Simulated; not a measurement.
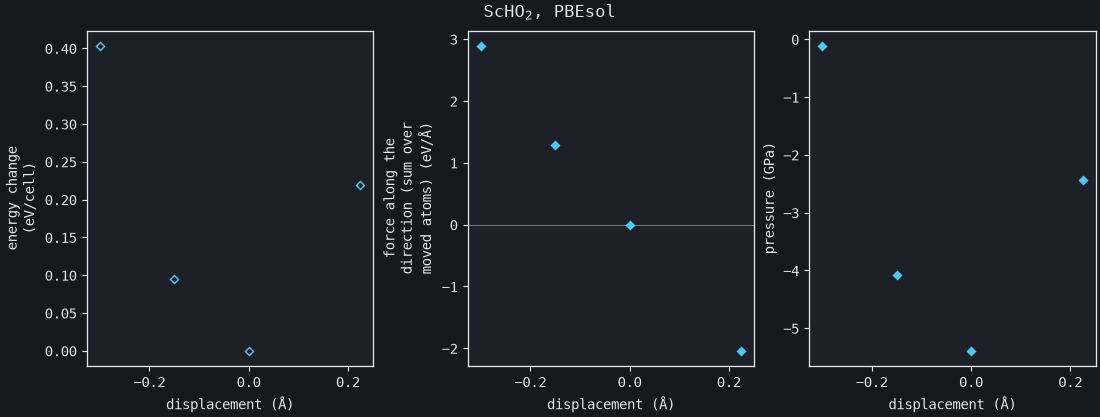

Figure. Energy change, force along the direction (sum over moved atoms) and pressure against displacement for ScHO₂, space group R-3m (No. 166).

The energy rises on both sides of the starting structure, which is therefore the lowest of these points. The energy change is 0.4034 eV/cell at displacement −0.300 Å and 0.2192 eV/cell at 0.225 Å; the lowest computed point is at displacement 0.000 Å (0.0000 eV/cell), and no other minimum shows. The force along the direction (sum over moved atoms) falls from 2.89 eV/Å at displacement −0.300 Å to −2.04 eV/Å at 0.225 Å, and changes sign near 0.00 Å. The pressure goes from −0.113 GPa at displacement −0.300 Å to −2.437 GPa at 0.225 Å, not monotonically, with a low of −5.390 GPa at 0.000 Å.

Computed with an electronic-structure code: all atoms of one element of a crystal moved along a line, all else fixed, by plane-wave density functional theory with PAW datasets, free energies less that of the undisturbed cell, pressure positive in compression; scalar-relativistic. Level: PBEsol, no spin polarisation.

wave cutoff 420 eV; k mesh 9×9×9; occupations Gaussian; smearing width 0.05 eV; k shift (0, 0, 0) (mesh steps); start as given; moved element Sc; direction (0.5774, 0.5774, 0.5774) (Cartesian unit vector).

Structure:
```yaml
crystal:
  lattice:
    - [1.61659, 0.93334, 4.53092]
    - [-1.61659, 0.93334, 4.53092]
    - [0.00000, -1.86668, 4.53092]
  atoms:
    - { symbol: Sc, position: [0.00000, 0.00000, 0.00000] }
    - { symbol: H, position: [0.50000, 0.50000, 0.50000] }
    - { symbol: O, position: [0.58970, 0.58970, 0.58970] }
    - { symbol: O, position: [0.41030, 0.41030, 0.41030] }
```

Keep in mind: odd k mesh can miss points on the zone edge; reference crystal is not relaxed.

Run times: 4 of the runs behind this (PBEsol single point; inputs of 4 atoms) took 2 to 15 s of wall time each, on one thread (processor not recorded). The program was a development build.
